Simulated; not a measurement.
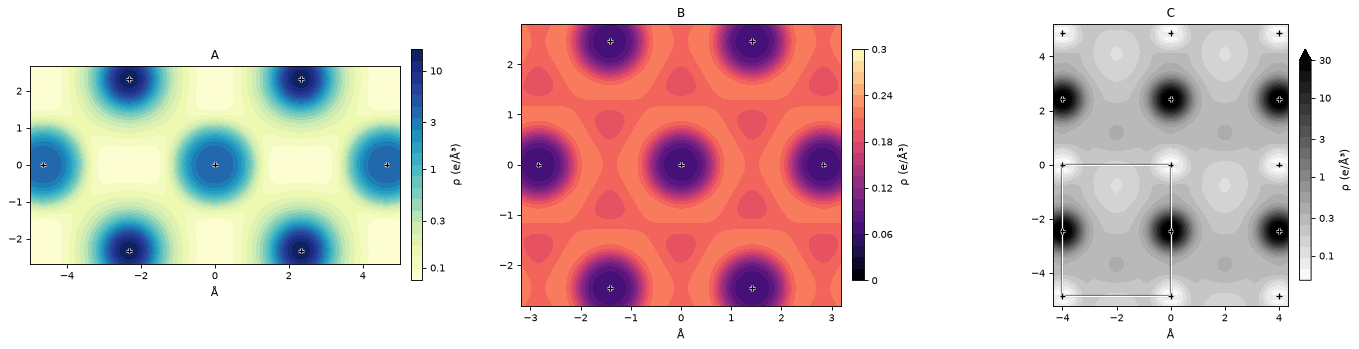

The valence charge density (pseudo) of 3 systems, each on a plane through atoms (crosses mark nuclei in the plane).

All numbers below come from an electronic-structure code, DFT PBEsol, scalar-relativistic, plane waves, PAW.

System 1: Al, the (111) plane of the conventional cell. Space group Fm-3m; computed without spin polarisation.

System 2: Al₃Ni₂, the (100) plane of the conventional cell. Space group P-3m1; a structure from a database of computed crystals, not necessarily the ambient phase; computed without spin polarisation.

```xyz
5
Lattice="4.0031 0.0000 0.0000 -2.0016 3.4668 0.0000 0.0000 0.0000 4.8595" Properties=species:S:1:pos:R:3 pbc="T T T"
Al    0.0000    0.0000    0.0000
Al    0.0000    2.3112    3.1479
Al    2.0016    1.1556    1.7116
Ni    0.0000    2.3112    0.7074
Ni    2.0016    1.1556    4.1521
```

System 3: YSn₃, the (010) plane of the conventional cell. Space group Pm-3m; computed without spin polarisation.

```cif
data_structure
_symmetry_space_group_name_H-M 'P 1'
_symmetry_Int_Tables_number 1
_cell_length_a 4.6471
_cell_length_b 4.6471
_cell_length_c 4.6471
_cell_angle_alpha 90.000
_cell_angle_beta 90.000
_cell_angle_gamma 90.000
_cell_volume 100.36
loop_
_atom_site_label
_atom_site_type_symbol
_atom_site_fract_x
_atom_site_fract_y
_atom_site_fract_z
_atom_site_occupancy
Y1 Y 0.00000 0.00000 0.00000 1
Sn1 Sn 0.00000 0.50000 0.50000 1
Sn2 Sn 0.50000 0.00000 0.50000 1
Sn3 Sn 0.50000 0.50000 0.00000 1
```

**Which map belongs to which system?**

Panel A is system 3, YSn₃: the plane holds Y and Sn. Y–Sn (3.29 Å): ρ at the midpoint is about 0.15 e/Å³. Panel B is system 1, Al: the plane holds Al. Al–Al (2.84 Å): the density is about 0.21 e/Å³ at the midpoint. Panel C is system 2, Al₃Ni₂: the plane holds Al and Ni. Al–Ni (2.42 Å): ρ at the midpoint is about 0.34 e/Å³.

Wall times: PBEsol single point (2 runs), 7.3 to 44 s each on one thread of Arm Neoverse V1; PBEsol cell relaxation (5 atoms), 57 s on one thread of Arm Neoverse V2. Launch command: `dft run input.yaml --threads 1 --pin off --max-ram 2560MiB --backend cpu --events-out ev --progress --plain --runs-dir out`. Each time covers all that its run computed. The hosts were shared, so the times are rough. The program was a development build.
